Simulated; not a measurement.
# CeCo₂Ge₂: what the fields show

```
Ce Ge Co
1.0
     4.22493    0.00000    0.00000
     0.00000    4.22493    0.00000
     0.00000    0.00000    9.81379
Ce Ge Co
2 4 4
Cartesian
  0.0000 0.0000 0.0000
  2.1125 2.1125 4.9069
  0.0000 0.0000 3.5685
  2.1125 2.1125 8.4754
  0.0000 0.0000 6.2453
  2.1125 2.1125 1.3384
  2.1125 0.0000 2.4534
  0.0000 2.1125 7.3603
  0.0000 2.1125 2.4534
  2.1125 0.0000 7.3603
```

Space group I4/mmm; a cell that goes back to a database of computed crystals (as listed there, or changed since), not necessarily the ambient phase; computed pressure about −11 GPa in this cell; the SCF solution may not be the lowest one; no Hubbard U on the f states and no spin–orbit coupling; the program warned that a starting moment wasn't kept; spin-polarised.

The calculation used an electronic-structure code, Kohn-Sham DFT of a periodic cell, PBEsol, built-in PAW.

Core electrons are frozen (PAW), and the valence fields are smoothed inside the atomic spheres.

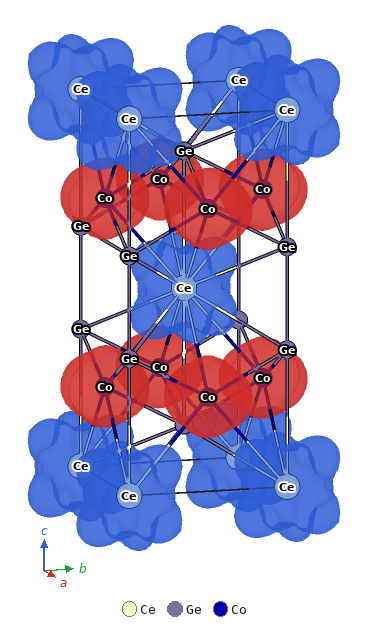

Figure 1. Isosurfaces of the spin density (up minus down) at +0.008 (red) and −0.008 e/Å³ (blue), seen slightly off an axis. Sticks mark near contacts.

Describe the spin distribution.

Answer. The largest spin moments sit on Ce: −0.6 μB (×2); Co: +0.7 μB (×4) in one cell of 10 atoms: ferrimagnetic (opposed moments on unlike sites) in this solution. The cell of the calculation (5 atoms) carries 0.7 μB of net spin moment.

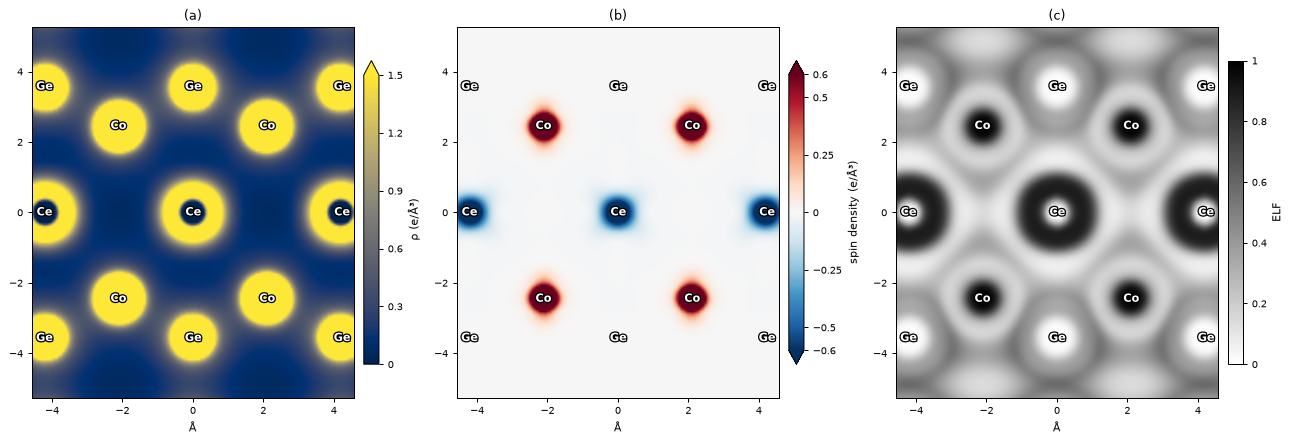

Figure 2. (a) valence pseudo-density; (b) magnetisation density (up minus down); (c) electron localisation function on the (100) plane of the conventional cell.

Interpret the plot.

Answer.
- Atoms in the plane: Ce, Ge and Co.
- Co–Ge (2.39 Å): ρ at the midpoint is about 0.43 e/Å³; the ELF is about 0.40 at the midpoint.
- Ce–Co (3.24 Å): ρ at the midpoint is about 0.15 e/Å³; the ELF is about 0.15 at the midpoint: no localised pair shows between them.
- Ce–Ge (3.57 Å): the density is about 0.1 e/Å³ at the midpoint; the ELF is about 0.10 at the midpoint: no shared electron pair shows on this line.
- Between the atoms the lowest density in this plane is 0.07 e/Å³.
- The features right at Ce and Co lie inside the PAW spheres, where the map follows smoothed inner orbitals and isn't to be read closely.

Time and hardware: the PBEsol single point behind this (5 atoms in its input) took 66 s of wall time on 2 threads of Intel Xeon Platinum 8259CL (Skylake/Cascade Lake), with a peak memory of 1 GiB. The command was `dft run input.yaml --threads 2 --pin off --max-ram 5632MiB --backend cpu --events-out ev --progress --plain --runs-dir out`. The host was shared, and the program was a development build.
